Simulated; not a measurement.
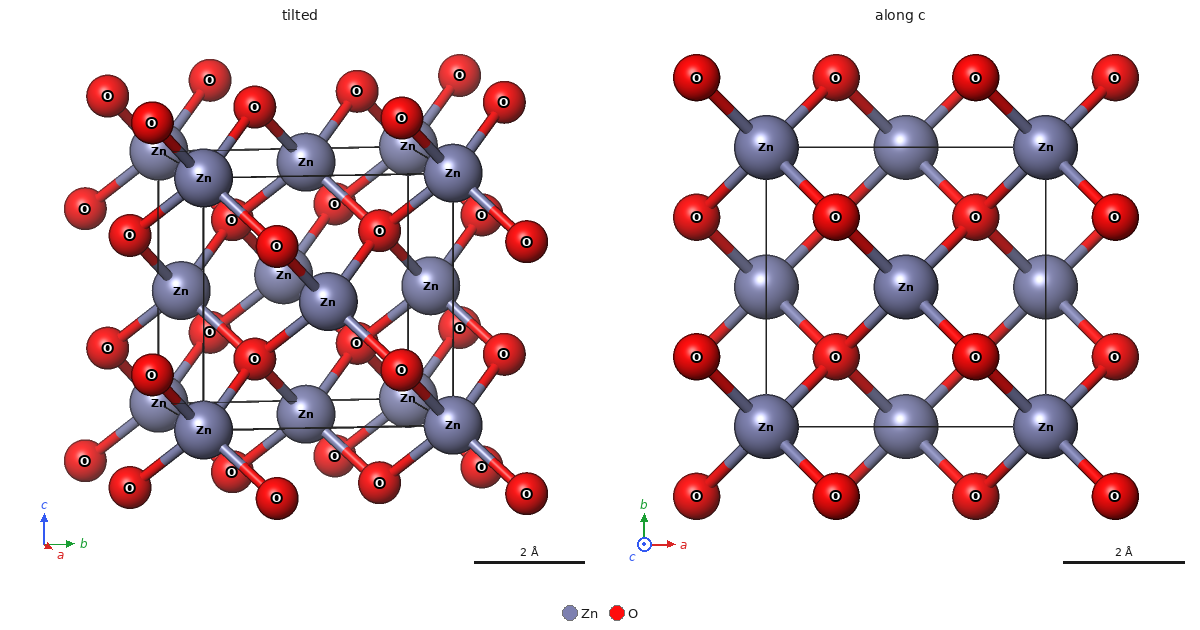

Figure: ball-and-stick view slightly off an axis and along the c axis. Thin lines show the conventional unit cell, with boundary atoms drawn in all their periodic places. Some neighbours outside the box are added. Cell: a = 4.619 Å, b = 4.619 Å, c = 4.619 Å, α = 90.00°, β = 90.00°, γ = 90.00°.

- This is ZnO.
- The structure has F-43m (No. 216) symmetry and a face-centred cubic lattice.
- Prototype: zinc blende (sphalerite type).
- The cell comprises 4 formula units: 4 Zn, 4 O.
- About every Zn there are four O in a tetrahedral arrangement at about 2.0 Å. O bonds to four Zn in a tetrahedral arrangement at about 2.0 Å.
- The bonds build a three-dimensional framework.

The model was built from a structure listed in the Materials Project, with elements exchanged, so it need not be a known form of the compound. This is the structure after a relaxation with DFT PBE, scalar-relativistic, plane waves, PAW.

Time and hardware: the PBE cell relaxation behind this (6 atoms in its input) took 22 s of wall time on one thread (processor not recorded). The program was a development build.
